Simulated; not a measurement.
Input

```
crystal:
  lattice:
    - [3.777, 0.0, 0.0]
    - [-1.8885, 3.2709779501, 0.0]
    - [0.0, 0.0, 6.498]
  atoms:
    - { symbol: Ti, position: [0.0, 0.0, 0.0] }
    - { symbol: Te, position: [0.6666666667, 0.3333333333, 0.2628] }
    - { symbol: Te, position: [0.3333333333, 0.6666666667, 0.7372] }
basis:
  ecutwfc: 500
  fft_grid_basis: typed
kpoints:
  mp_grid: { grid: [9, 9, 6] }
hamiltonian:
  xc: r2scan
  pseudopotentials: { kind: paw }
scf:
  occupations: { method: gaussian, width: 0.05 }
  n_extra_bands: 6
output:
  forces: true
  stress: false
  eigenvalues: true
  bader: false
  write_density: false
  volumetric_format: npy
  band_densities:
    - { e_range: [-0.25, 0.25] }
    - { e_range: [-1.2, 0.0] }
    - { e_range: [0.0, 1.2] }
    - { e_range: [-5.52, -3.67] }
    - { e_range: [-3.67, -1.83] }
    - { e_range: [-13.02, -10.74] }
  dos:
    e_range: [-30, 8]
    de: 0.02
    method: { smearing: { sigma: 0.03, scheme: gaussian } }
    projected: { site_lists: { Te: [Te], Ti: [Ti] } }
checkpoint:
  read: start.run
  write: ck
  compress: false
  write_wavefunctions: false
  write_every: 100000
```

Launched as:

```sh
dft run input.yaml --threads 1 --pin off --max-ram 2560MiB --backend cpu --events-out ev --progress --plain --runs-dir out
```

The picture shows the conventional cell (a = 3.78 Å, b = 3.78 Å, c = 6.50 Å, α = 90.00°, β = 90.00°, γ = 120.00°).

Space group P-3m1. Spin-orbit coupling, left out here, splits and shifts the levels of such heavy elements, by tenths of an eV up to several eV.

Theory: DFT r2SCAN, scalar-relativistic, plane waves, PAW.

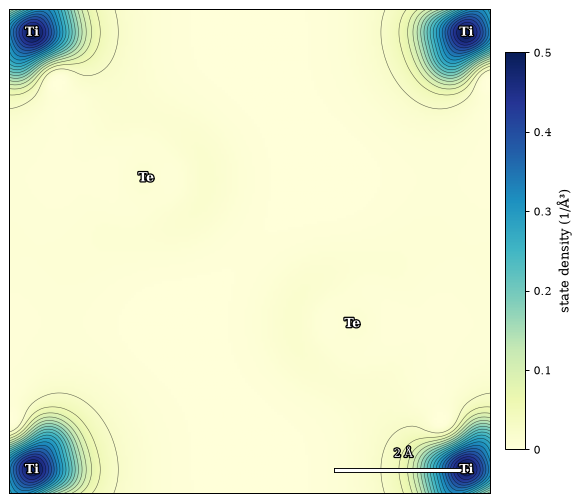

TiTe2. Density of the Kohn–Sham states from −0.25 to +0.25 eV about the Fermi level (the states at the Fermi level), scaled to one electron a cell: a map on the (110) plane of the conventional cell.

The plotted fields are those of the smooth pseudo-waves, so they aren't physical inside the PAW spheres.

### Which atoms and orbitals make up these states?

Projected on a minimal set of atomic orbitals (Löwdin), they are Ti 3d (75 %) and Te 5p (25 %). In space (atomic cells sized by Bader volumes) the density divides as Ti about 55 % and Te about 45 %. The two measures disagree here: the projection uses a minimal set of atomic orbitals, while the spatial cells share out diffuse density by volume. Little of the density lies between the atoms' surroundings.

The run took 28 s on 1 thread of Arm Neoverse N1, on a shared host, peak memory 0.61 GiB.
